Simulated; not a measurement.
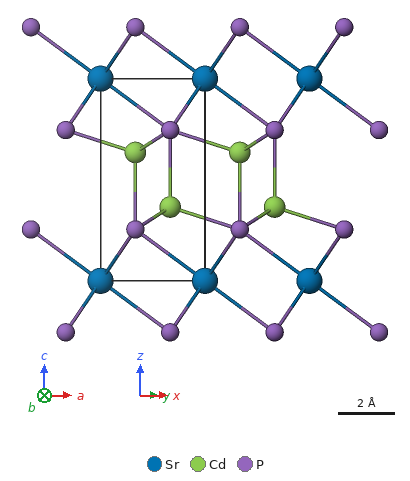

A scan of crystalline SrCd2P2 (P-3m1): the ratio of the cell's length along z to its lengths across, counted as 1 for the reference, is changed at fixed volume (a c/a path), with the atoms kept at their fractional coordinates. x, y and z are the Cartesian axes of the input. The picture shows the reference cell. The picture is a ball-and-stick view of the cell of the calculation, repeated 2 × 2 × 1 with one cell outlined, seen along the b axis.

The calculation used DFT PBEsol, scalar-relativistic, plane waves, PAW. Set-up: plane-wave cutoff 420 eV; k-point mesh 9 × 9 × 4; occupations gaussian; smearing width 0.05 eV; no spin polarisation. Energies (free energies at the smearing named) are counted from the cell as listed in its source, which wasn't relaxed.

```
Sr Cd P
1.0
     4.35952    0.00000    0.00000
    -2.17976    3.77546    0.00000
     0.00000    0.00000    7.31153
Sr Cd P
1 2 2
Direct
  0.00000 0.00000 0.00000
  0.33333 0.66667 0.63487
  0.66667 0.33333 0.36513
  0.66667 0.33333 0.74567
  0.33333 0.66667 0.25433
```

Predict the energy profile (the relative ratio: 0.80, 0.85, 0.92, 0.96, 1.00, 1.05, 1.10, 1.20, 1.30).

```tsv
axial ratio over its reference value	ΔE (meV/atom)
0.80	186.9
0.85	97.2
0.92	25.0
0.96	5.8
1.00	0.0
1.05	9.2
1.10	34.1
1.20	122.6
1.30	249.0
```

The lowest computed point lies at the relative ratio 1.00 (0.0 meV/atom). The end points stand at 186.9 meV/atom (0.80) and 249.0 meV/atom (1.30). The unrelaxed reference is under a pressure of −2.3 GPa. The distortion keeps the space group P-3m1. At the relative ratio 1.30 the cell of the drawing goes a 4.360 → 3.994 Å, b 4.360 → 3.994 Å, c 7.312 → 8.709 Å. The band gap on the mesh, 0.64 eV in the reference, closes at 1.20, 1.30.

Timing: 9 of the runs behind this (PBEsol single point; inputs of 5 atoms) took 4.3 to 5 s of wall time each (median 4.6 s), on one thread (processor not recorded). The program was a development build.
